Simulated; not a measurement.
Run report: GdZrBi4Br2O8, geometry relaxation (part 4 of 4)

Continued. System: GdZrBi4Br2O8 (defect cell, 16 atoms in the cell). Method: DFT PBE+U, scalar-relativistic, plane waves, PAW, Ueff = 6 eV on Gd f, spin-polarised; cutoff 420 eV, 3×3×2 k-mesh, Gaussian smearing of 0.02 eV, collinear spins. The structure derives from an entry of the Crystallography Open Database. It belongs to a series of runs on one base structure; here: Zr_Gd, charge +0, atoms relaxed at the host's cell.

Geometry of the input (Å; fractional positions):
```
3.9429  3.9429  0.0000
3.9429  -3.9429  0.0000
0.0000  0.0000  -9.4024
Zr 0.5061  0.5017  -0.0049
Gd 0.0000  0.0000  0.0000
Bi 0.5000  -0.0000  0.2686
Bi -0.0000  0.5000  0.2686
Bi 0.5000  -0.0000  0.7314
Bi -0.0000  0.5000  0.7314
Br 0.5000  0.5000  0.5000
Br 0.0000  0.0000  0.5000
O  0.7475  0.7606  0.1627
O  0.2470  0.2542  0.1494
O  0.2644  0.7410  0.1527
O  0.7600  0.2519  0.1503
O  0.2573  0.2574  0.8453
O  0.7672  0.7512  0.8554
O  0.7503  0.2522  0.8481
O  0.2445  0.7460  0.8480
```

### Trajectory as extended XYZ, continued
```
16
Lattice="3.9429 3.9429 0.0000 3.9429 -3.9429 0.0000 0.0000 0.0000 -9.4024" Properties=species:S:1:pos:R:3:forces:R:3 step=11 energy=-73217.69543
Zr    3.9674    0.0092    0.0002   -0.0161   0.0019   0.0183
Gd    0.0124    0.0050    0.0004    0.0253   0.0136  -0.0080
Bi    1.9784    1.9826   -2.4792    0.0050  -0.0210  -0.0039
Bi    1.9800   -1.9560   -2.4737    0.0097  -0.0116  -0.0031
Bi    1.9918    1.9715   -6.9241    0.0076  -0.0018  -0.0077
Bi    1.9934   -1.9687   -6.9286   -0.0007   0.0299  -0.0139
Br    3.9560    0.0053   -4.7048   -0.0002   0.0010  -0.0024
Br    0.0122    0.0052   -4.7350    0.0035   0.0014   0.0008
O     5.8849    0.0076   -1.3389    0.0094   0.0163   0.0081
O     2.0150    0.0127   -1.3460   -0.0055  -0.0001   0.0038
O     3.9514   -1.8427   -1.3189    0.0034   0.0055  -0.0015
O     3.9486    1.8634   -1.3242    0.0066  -0.0158   0.0054
O     2.1090    0.0051   -8.0874    0.0075  -0.0069  -0.0021
O     5.8196    0.0039   -8.0874   -0.0273  -0.0110   0.0089
O     3.9639    1.9323   -8.0707   -0.0032   0.0170   0.0068
O     3.9694   -1.9245   -8.0636   -0.0251  -0.0185  -0.0094
16
Lattice="3.9429 3.9429 0.0000 3.9429 -3.9429 0.0000 0.0000 0.0000 -9.4024" Properties=species:S:1:pos:R:3:forces:R:3 step=13 energy=-73217.69656
Zr    3.9762    0.0110   -0.0005   -0.0103  -0.0018   0.0183
Gd    0.0118    0.0044    0.0015    0.0229   0.0202  -0.0180
Bi    1.9782    1.9812   -2.4822   -0.0021  -0.0202  -0.0017
Bi    1.9804   -1.9541   -2.4737    0.0105  -0.0136  -0.0029
Bi    1.9922    1.9673   -6.9222    0.0072   0.0180  -0.0035
Bi    1.9943   -1.9648   -6.9292    0.0026   0.0125  -0.0092
Br    3.9553    0.0047   -4.7029   -0.0006   0.0011  -0.0037
Br    0.0122    0.0046   -4.7346    0.0031   0.0019   0.0003
O     5.8955    0.0070   -1.3393    0.0031   0.0167   0.0105
O     1.9978    0.0132   -1.3534    0.0014   0.0002   0.0125
O     3.9516   -1.8307   -1.3182    0.0010   0.0173   0.0108
O     3.9461    1.8512   -1.3241    0.0085  -0.0259   0.0217
O     2.1195    0.0061   -8.0886    0.0174  -0.0087  -0.0168
O     5.8085    0.0033   -8.0872   -0.0392  -0.0131  -0.0053
O     3.9636    1.9443   -8.0679   -0.0016   0.0114   0.0023
O     3.9703   -1.9369   -8.0595   -0.0238  -0.0160  -0.0155
16
Lattice="3.9429 3.9429 0.0000 3.9429 -3.9429 0.0000 0.0000 0.0000 -9.4024" Properties=species:S:1:pos:R:3:forces:R:3 step=15 energy=-73217.68529 accepted=F
Zr    4.0593    0.0270    0.0084   -0.2580  -0.0494  -0.0348
Gd    0.0099    0.0065   -0.0018   -0.0328  -0.0060   0.0350
Bi    1.9577    1.9707   -2.4943    0.0007   0.0668   0.0585
Bi    1.9696   -1.9439   -2.4784    0.0069  -0.0678   0.0191
Bi    2.0161    1.9426   -6.9131    0.0289  -0.0040  -0.0414
Bi    2.0224   -1.9365   -6.9292    0.0035   0.0093   0.0004
Br    3.9418    0.0011   -4.6878    0.0160   0.0039  -0.0160
Br    0.0106    0.0028   -4.7361   -0.0193  -0.0013  -0.0166
O     6.0142    0.0095   -1.3477   -0.0391   0.0109  -0.1020
O     1.7716    0.0152   -1.4507   -0.0070  -0.0034  -0.1286
O     3.9263   -1.6718   -1.2922    0.0073  -0.1376  -0.1056
O     3.9128    1.6944   -1.2976    0.0495   0.1801  -0.1255
O     2.2802    0.0074   -8.1271   -0.0728  -0.0161   0.0750
O     5.6812   -0.0057   -8.0977    0.3206   0.0225   0.2241
O     3.9873    2.0900   -8.0271    0.0050  -0.0405   0.0785
O     3.9926   -2.0974   -8.0095   -0.0093   0.0326   0.0798
16
Lattice="3.9429 3.9429 0.0000 3.9429 -3.9429 0.0000 0.0000 0.0000 -9.4024" Properties=species:S:1:pos:R:3:forces:R:3 step=17 energy=-73217.70938
Zr    4.0241    0.0076    0.0300    0.0277  -0.0025   0.0453
Gd    0.0125    0.0084    0.0063   -0.0229  -0.0145   0.0318
Bi    1.9624    1.9732   -2.4739    0.0142   0.0047  -0.0104
Bi    1.9639   -1.9633   -2.4762   -0.0034   0.0094  -0.0066
Bi    2.0160    1.9596   -6.9083   -0.0082   0.0094  -0.0301
Bi    2.0154   -1.9420   -6.9078    0.0018  -0.0199  -0.0264
Br    3.9538    0.0074   -4.7460    0.0096   0.0000   0.0135
Br    0.0200    0.0070   -4.7625   -0.0184   0.0002  -0.0384
O     5.9916    0.0089   -1.3444    0.0001  -0.0142   0.0021
O     1.8072    0.0040   -1.4405    0.0188   0.0090  -0.0113
O     3.9266   -1.7087   -1.3022   -0.0202  -0.0254  -0.0040
O     3.9251    1.7216   -1.2985   -0.0195   0.0257  -0.0181
O     2.2307    0.0089   -8.1192   -0.0132  -0.0033   0.0000
O     5.7320    0.0052   -8.0833    0.0161   0.0105   0.0192
O     3.9883    2.0460   -8.0266   -0.0025   0.0154   0.0109
O     3.9839   -2.0320   -8.0288    0.0199  -0.0045   0.0224
16
Lattice="3.9429 3.9429 0.0000 3.9429 -3.9429 0.0000 0.0000 0.0000 -9.4024" Properties=species:S:1:pos:R:3:forces:R:3 step=19 energy=-73217.72363
Zr    4.0812   -0.0057    0.0833    0.0255   0.0339   0.0168
Gd    0.0052    0.0048    0.0339    0.0775   0.0280  -0.0378
Bi    1.9476    1.9746   -2.4516   -0.0135  -0.0082  -0.0026
Bi    1.9387   -1.9630   -2.4503    0.0171  -0.0124  -0.0039
Bi    2.0438    1.9414   -6.8880    0.0444   0.0023   0.0178
Bi    2.0412   -1.9309   -6.8879    0.0152   0.0326   0.0181
Br    3.9677    0.0134   -4.7711   -0.0130  -0.0064   0.0240
Br   -0.0038    0.0099   -4.9410    0.0224   0.0011   0.0066
O     5.9791   -0.0009   -1.3024   -0.0309   0.0247   0.0160
O     1.7073    0.0073   -1.5036   -0.1192  -0.0097  -0.0344
O     3.8837   -1.6900   -1.2799    0.0146   0.0064  -0.0505
O     3.8900    1.6993   -1.2871    0.0018  -0.0190  -0.0115
O     2.2489    0.0067   -8.1432   -0.0307   0.0034   0.0328
O     5.7761    0.0175   -8.0457    0.0288  -0.0432   0.0086
O     4.0182    2.0346   -8.0210    0.0036  -0.0779   0.0053
O     4.0287   -2.0073   -8.0264   -0.0437   0.0445  -0.0051
16
Lattice="3.9429 3.9429 0.0000 3.9429 -3.9429 0.0000 0.0000 0.0000 -9.4024" Properties=species:S:1:pos:R:3:forces:R:3 step=21 energy=-73217.76656
Zr    4.1604    0.0034    0.1466    0.1353   0.0057  -0.0372
Gd    0.0336    0.0153    0.0609   -0.0797  -0.0462   0.0722
Bi    1.9025    1.9929   -2.4375    0.0660  -0.0791   0.0731
Bi    1.9020   -1.9932   -2.4430    0.0289   0.1154   0.0745
Bi    2.1118    1.9300   -6.8630   -0.0657   0.0620  -0.0569
Bi    2.1035   -1.9049   -6.8620   -0.0010  -0.0897  -0.0513
Br    3.9781    0.0058   -4.7926    0.0122   0.0033   0.0098
Br    0.0380    0.0058   -5.0107   -0.0305   0.0027  -0.0742
O     5.9776    0.0116   -1.2285    0.0421  -0.0288   0.0199
O     1.4222   -0.0013   -1.6932    0.0176   0.0175  -0.0819
O     3.8297   -1.5888   -1.2850   -0.1140  -0.1366  -0.0106
O     3.8239    1.5980   -1.2723   -0.1078   0.1332  -0.0622
O     2.2609    0.0160   -8.1806   -0.0310  -0.0239   0.0289
O     5.8565    0.0013   -7.9852    0.0686   0.0460   0.0830
O     4.0833    2.0008   -8.0132    0.0010  -0.0363  -0.0181
O     4.0694   -1.9807   -8.0228    0.0579   0.0545   0.0317
16
Lattice="3.9429 3.9429 0.0000 3.9429 -3.9429 0.0000 0.0000 0.0000 -9.4024" Properties=species:S:1:pos:R:3:forces:R:3 step=23 energy=-73217.78492
Zr    4.1953    0.0072    0.1532    0.0067  -0.0001   0.0867
Gd    0.0341    0.0092    0.0770   -0.0141  -0.0054   0.0466
Bi    1.8943    1.9866   -2.4302    0.0358   0.0419   0.0350
Bi    1.8951   -1.9753   -2.4323    0.0305  -0.0371   0.0420
Bi    2.1300    1.9243   -6.8604   -0.0355  -0.0140  -0.0077
Bi    2.1290   -1.9063   -6.8602   -0.0308   0.0046  -0.0053
Br    4.0143    0.0067   -4.7791   -0.0434  -0.0007   0.0141
Br    0.0258    0.0039   -5.1010    0.0620   0.0065   0.0533
O     5.9485    0.0076   -1.1975    0.0159  -0.0033  -0.0196
O     1.3548    0.0050   -1.7406   -0.0164   0.0015  -0.0196
O     3.7836   -1.5970   -1.2651   -0.0090  -0.0214  -0.0183
O     3.7822    1.6080   -1.2657   -0.0053   0.0232  -0.0198
O     2.2534    0.0081   -8.1862    0.0231   0.0006  -0.0418
O     5.9049    0.0077   -7.9580   -0.0281   0.0021  -0.0332
O     4.1048    1.9708   -8.0180   -0.0003  -0.0486  -0.0581
O     4.1033   -1.9548   -8.0178    0.0091   0.0502  -0.0545
16
Lattice="3.9429 3.9429 0.0000 3.9429 -3.9429 0.0000 0.0000 0.0000 -9.4024" Properties=species:S:1:pos:R:3:forces:R:3 step=25 energy=-73217.78840
Zr    4.1938    0.0074    0.1623    0.0221  -0.0032  -0.0246
Gd    0.0364    0.0080    0.0757   -0.0066  -0.0004  -0.0085
Bi    1.9029    1.9909   -2.4259    0.0039   0.0050   0.0016
Bi    1.9031   -1.9783   -2.4263    0.0059  -0.0032   0.0021
Bi    2.1231    1.9248   -6.8627   -0.0152  -0.0219   0.0030
Bi    2.1226   -1.9089   -6.8625   -0.0115   0.0181   0.0019
Br    3.9963    0.0067   -4.7750   -0.0138  -0.0001  -0.0078
Br    0.0433    0.0062   -5.0940    0.0216   0.0019   0.0010
O     5.9489    0.0070   -1.1929    0.0039  -0.0024  -0.0030
O     1.3524    0.0060   -1.7468   -0.0011   0.0012   0.0019
O     3.7870   -1.5987   -1.2655   -0.0101  -0.0001   0.0007
O     3.7862    1.6107   -1.2660   -0.0081   0.0030   0.0004
O     2.2468    0.0075   -8.1910    0.0198   0.0001   0.0016
O     5.9082    0.0076   -7.9596   -0.0245   0.0007   0.0099
O     4.1013    1.9626   -8.0260    0.0070  -0.0263   0.0095
O     4.1013   -1.9477   -8.0255    0.0066   0.0277   0.0100
```

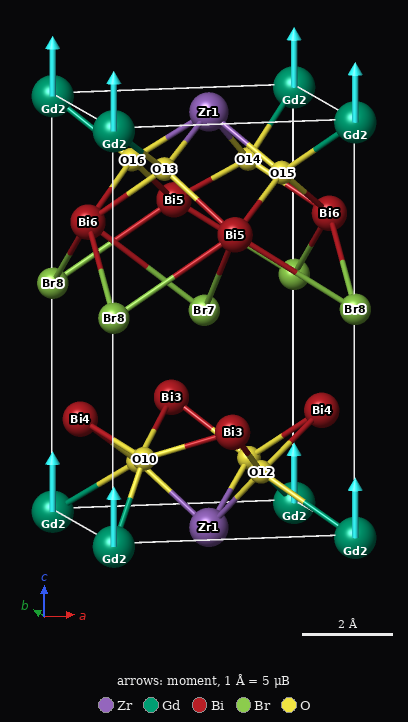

Fig. 1: Magnetic moments of the sites as teal arrows (ball-and-stick view of the cell of the calculation, seen slightly off an axis; atoms are numbered from 1 in the order of the input); small moments hardly show. The run is collinear, so the axis drawn is arbitrary. Site moments: Gd2 (6.84 μB). They are counted near the atoms and needn't add up to the moment of the cell.

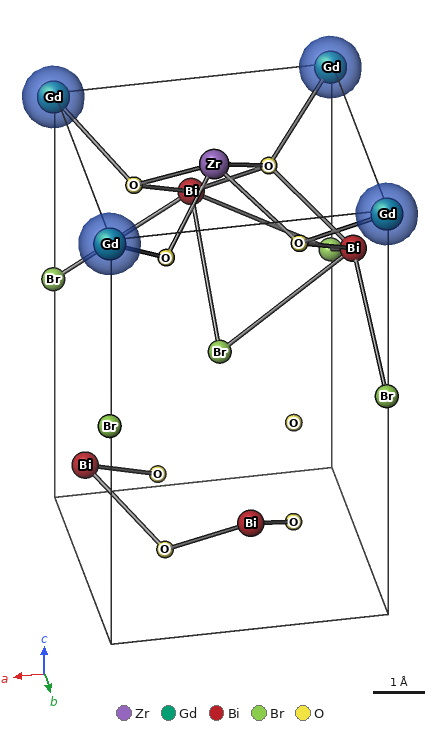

Fig. 2: Isosurfaces of the magnetisation density (up minus down) at +2 (blue) and −2 e/Å³ (red), seen at an oblique angle. Sticks mark near contacts. The outline is the calculation cell. The largest spin moments sit on Gd: +6.8 μB in one cell of 16 atoms. The cell of the calculation (16 atoms) carries 7.1 μB net. Only one sign reaches the isovalue. The plotted fields are those of the smooth pseudo-waves, so they aren't physical inside the PAW spheres.

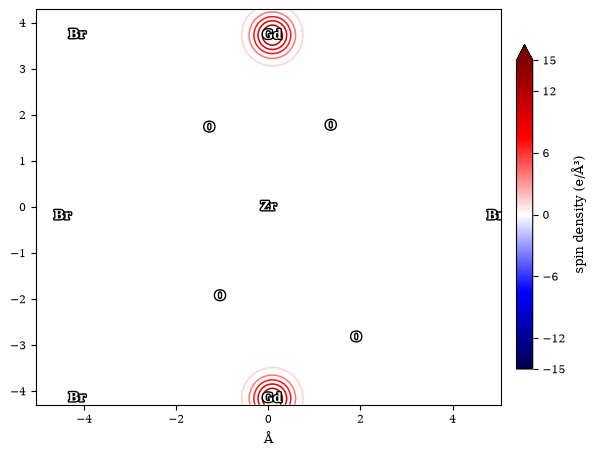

Fig. 3: Magnetisation density (up minus down) on the (11̄0) plane of the calculation cell. The section cuts through Zr, Gd, Br and O sites. The largest spin moments sit on Gd: +6.8 μB in one cell of 16 atoms. The cell of the calculation (16 atoms) carries 7.1 μB net.

The PBE+U relaxation behind this (16 atoms in its input) took 4.7 min of wall time on 8 threads of Arm Neoverse V2, with a peak memory of 1.6 GiB. The command was `dft run input.yaml --threads 8 --pin off --max-ram 14336MiB --backend cpu --events-out ev --progress --plain --runs-dir out`. The machine was shared, and the program was a development build.
